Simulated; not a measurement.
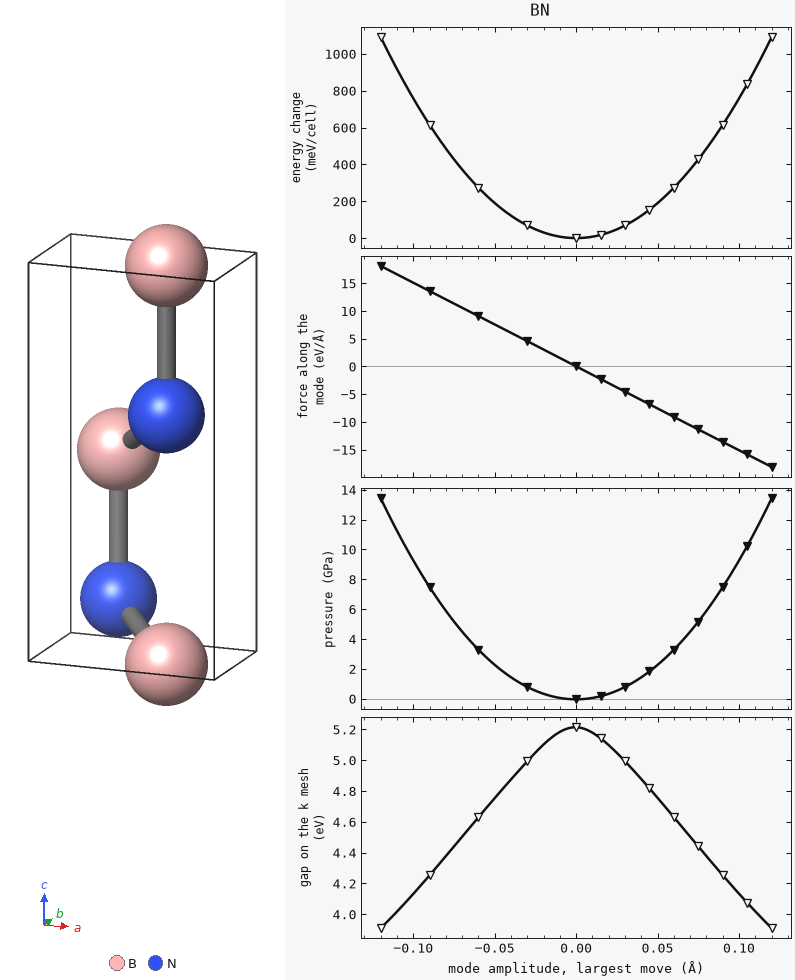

Plotted: energy change, force along the mode, pressure and gap on the k mesh against mode amplitude for BN, space group P6_3mc (No. 186). The cell is drawn beside the plot.

Structure:
```
CELL_PARAMETERS angstrom
2.55394 0.00000 0.00000
-1.27697 2.21178 0.00000
0.00000 0.00000 4.22685
ATOMIC_POSITIONS crystal
B 0.66667 0.33333 0.99972
B 0.33333 0.66667 0.49972
N 0.66667 0.33333 0.62528
N 0.33333 0.66667 0.12528
```

Displacement pattern for amplitude 1 (x, y, z for each atom, in the order of the cell):
```tsv
atom	x	y	z
B1	0.00	1.00	0.00
B2	0.00	1.00	0.00
N3	0.00	-0.77	0.00
N4	0.00	-0.77	0.00
```

Method: a normal mode of the cell frozen into a crystal at growing amplitude, by plane-wave density functional theory with PAW datasets, free energies less that of the undisturbed cell, pressure positive in compression; scalar-relativistic. Level: PBE, no spin polarisation.

```csv
setting,value
wave cutoff,420 eV
k mesh,12×12×6
occupations,Gaussian
smearing width,0.05 eV
k shift,"(0, 0, 0) (mesh steps)"
start,as given
```

The points at mode amplitude −0.09, −0.03, 0.06 and 0.12 follow from computed ones by symmetry.

**Does the undistorted structure sit at the bottom of the curve?**

Yes: the energy rises on both sides of the starting structure, which is therefore a minimum along this path.

**Read off the course of the force along the mode.**

It falls from 18.1 eV/Å at mode amplitude −0.120 Å to −18.1 eV/Å at 0.120 Å, and changes sign near 0.000 Å.

Note: reference crystal is not relaxed.

The computed values:

```
mode amplitude, largest move (Å)  energy change (meV/cell)  force along the mode (eV/Å)  pressure (GPa)  gap on the k mesh (eV)
                          -0.120                    1089.9                         18.1            13.4                   3.910
                          -0.090                     614.3                         13.6             7.5                   4.253
                          -0.060                     273.6                          9.1             3.3                   4.630
                          -0.030                      68.5                          4.6             0.8                   4.993
                           0.000                       0.0                          0.0             0.0                   5.214
                           0.015                      17.1                         -2.3             0.2                   5.142
                           0.030                      68.5                         -4.6             0.8                   4.993
                           0.045                     154.0                         -6.8             1.8                   4.817
                           0.060                     273.6                         -9.1             3.3                   4.630
                           0.075                     427.1                        -11.4             5.2                   4.440
                           0.090                     614.3                        -13.6             7.5                   4.253
                           0.105                     835.3                        -15.9            10.2                   4.075
                           0.120                    1089.9                        -18.1            13.4                   3.910
```

Run times: 9 of the runs behind this (PBE single point; inputs of 4 atoms) needed 2 to 5.8 s of wall time each (median 4.3 s), on 1 to 2 threads of Intel Xeon Platinum 8259CL (Skylake/Cascade Lake). Launch command of the longest: `dft run input.yaml --threads 2 --pin off --max-ram 5120MiB --backend cpu --events-out ev --progress --plain --runs-dir out`. The hosts were shared, so the times are rough. The program was a development build.
